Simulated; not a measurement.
System FeClO (space group P2/c, No. 13); source of the atomic positions: coordinates from a relaxation with DFT, PAW plane waves, r2scan.

```xyz
6
Lattice="3.3256 0.0000 0.0000 0.0000 8.1508 0.0000 -3.2802 0.0000 3.7352" Properties=species:S:1:pos:R:3 pbc="T T T"
Fe   -0.7974    0.9145    2.8014
Fe    0.8427    7.2362    0.9338
O    -2.4602    7.7741    2.8014
O    -0.8201    0.3766    0.9338
Cl   -2.4602    2.6041    2.8014
Cl   -0.8201    5.5466    0.9338
```

Bonds are taken as Cl–Fe below 2.7 Å and Fe–O below 2.4 Å; no other contact counts. Simplification: prune 0- and 1-connected atoms, fold 2-connected ones into links.

What net does this leave?

The result is a binodal (4,6)-connected, two-periodic (layers) net: O is a 4-connected node; Fe is a 6-connected node, in the ratio 1:1. Cl becomes part of the edges. The layers lie parallel to (010).

```
node  links   point symbol  coordination sequence
   O      4         3·4⁴·6             4 14 22 30
  Fe      6  3²·4⁴·5⁵·6³·7             6 14 22 30
```

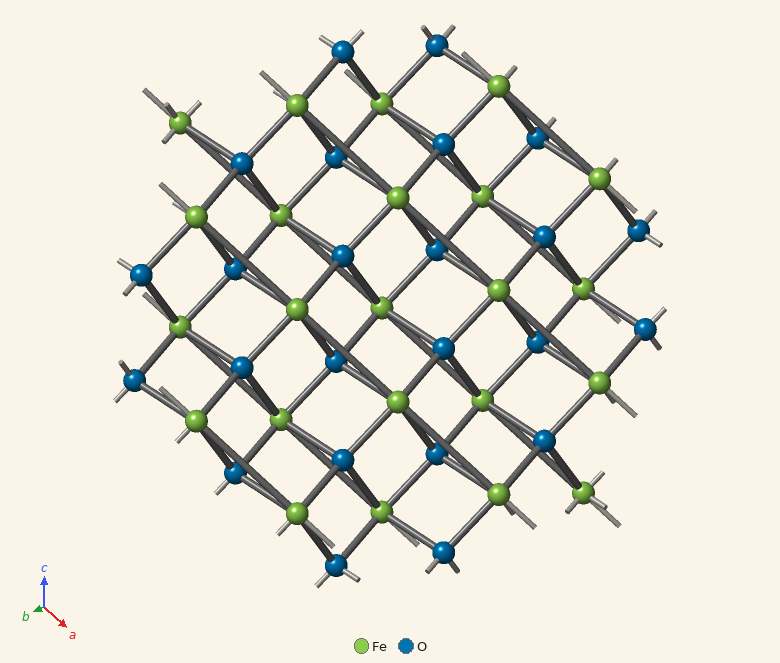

Nodes are coloured by element. One layer is drawn. Short stubs are edges that leave the cut-out.

Timing: the run behind this (12 atoms in its input) took 8.7 min (wall time) on 2 threads (processor not recorded). The command was `dft run input.yaml --threads 2 --pin off --max-ram 4096MiB --backend cpu --events-out ev --progress --plain --runs-dir out`. The program was a development build.
